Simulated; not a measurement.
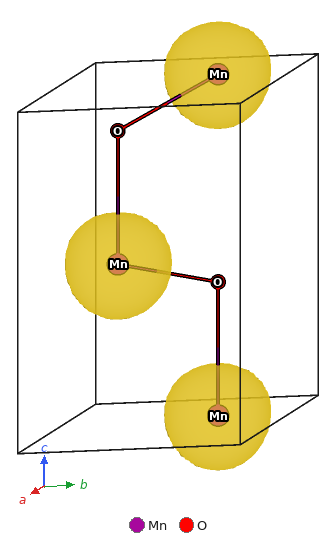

Figure 1: MnO. Isosurface of the magnetisation density (up minus down) at +0.4 e/Å³ (yellow), seen slightly off an axis. Sticks mark near contacts.

Space group P6₃mc; the program warned that this state isn't the lowest known; spin-polarised.

Theory: DFT r2SCAN, scalar-relativistic, plane waves, PAW.

In a PAW calculation such maps are meaningful between the atoms, not at the nuclei.

**Which atoms carry the moments, and with what signs?**

The largest spin moments sit on Mn: +4.1 μB (×2) in one cell of 4 atoms, with smaller moments on other sites: O (up to +0.21 μB): parallel main moments (a ferromagnetic arrangement) in this solution. The cell of the calculation (4 atoms) carries 10.0 μB of net spin moment.

A run of the calculation behind this (4 atoms in its input, 2 SCF iterations) took 5.1 min of wall time on one thread of Arm Neoverse V1. The host was shared with other jobs. The program was a development build.
